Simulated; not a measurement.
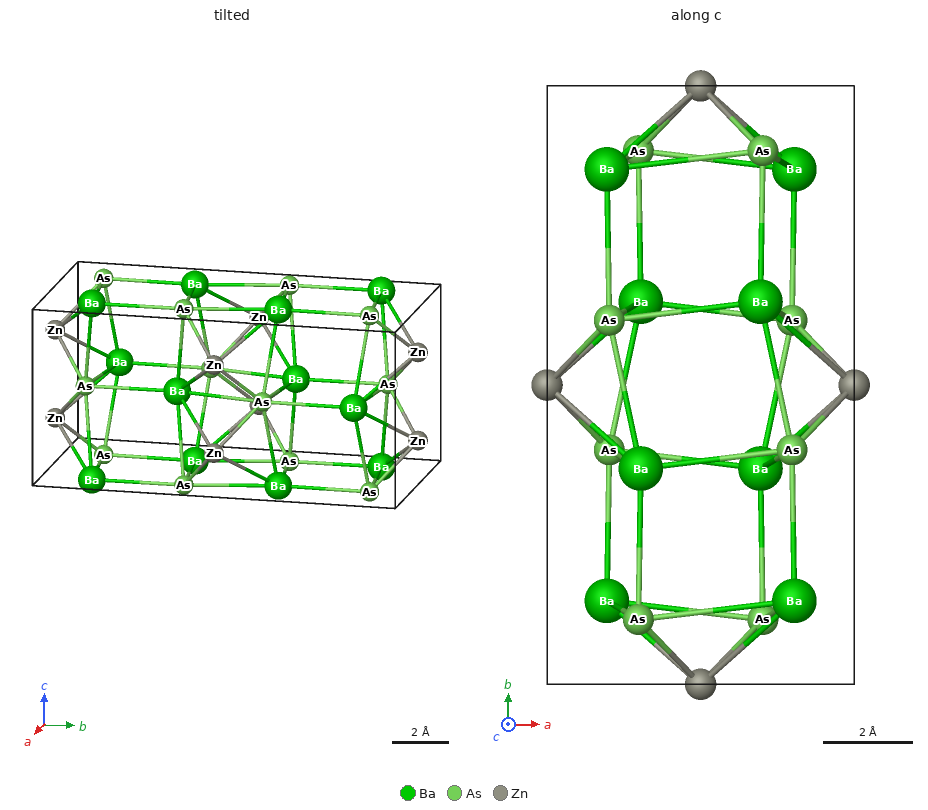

A ball-and-stick picture of a crystal structure, seen slightly off an axis and along the c axis. The parallelepiped is the conventional unit cell. Cell: a = 6.94 Å, b = 13.52 Å, c = 6.60 Å, α = 90.00°, β = 90.00°, γ = 90.00°.

Provenance: a measured structure from the Crystallography Open Database, scaled to 102.6 % of the listed volume; not relaxed. The program was used for an electronic-structure calculation on it.

> Notes on the structure:

Its composition is Ba2ZnAs2. It belongs to space group Ibam (No. 72) and has a body-centred orthorhombic lattice. Atoms per cell: 20 (8 Ba, 4 Zn, 8 As). Each Ba has six As and two Zn (about 3.4 to 3.5 Å to As, 3.3 Å to Zn). Each As atom has six Ba and two Zn (about 3.4 to 3.5 Å to Ba, 2.6 Å to Zn) around it. Around each Zn lie four Ba and four As in a distorted cubic arrangement (about 3.3 Å to Ba, 2.6 Å to As). With all bonds counted the structure is a three-dimensional framework. Leaving out the bonds to Ba, what remains is ZnAs2 chains along [001].

Method used: DFT, PAW plane waves, PBE. It ran with a 420 eV plane-wave basis, k-points about 0.22 Å⁻¹ apart, Fermi-Dirac smearing of 0.01 eV, no spin polarisation.

> Does it come out as a metal, or with a gap?

A semiconductor at this level, with a gap of 0.69 eV on the k-mesh.

> What net charge does each kind of atom have (Bader)?

Ba +1.25 e; Zn +0.30 e; As -1.40 e.

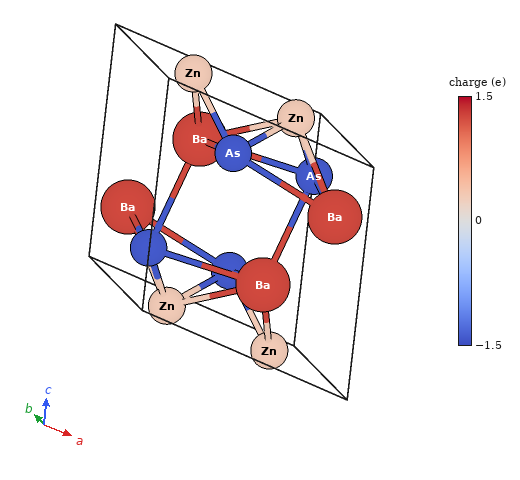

The atoms coloured by those charges. The run's cell of 10 atoms is drawn in a reduced setting, so axes and origin can differ from the first picture.

> Has the structure come to rest?

No. The largest force is 0.10 eV/Å, on Ba. The pressure is 0.1 GPa, close to zero.

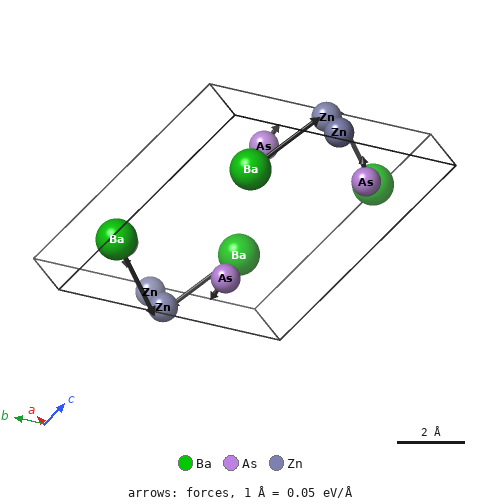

The forces as arrows. The run's cell of 10 atoms is drawn in a reduced setting, so axes and origin can differ from the first picture.

Run time: the run behind this (10 atoms in its input) took 2.7 min (wall time) on one thread (processor not recorded). The program was a development build.
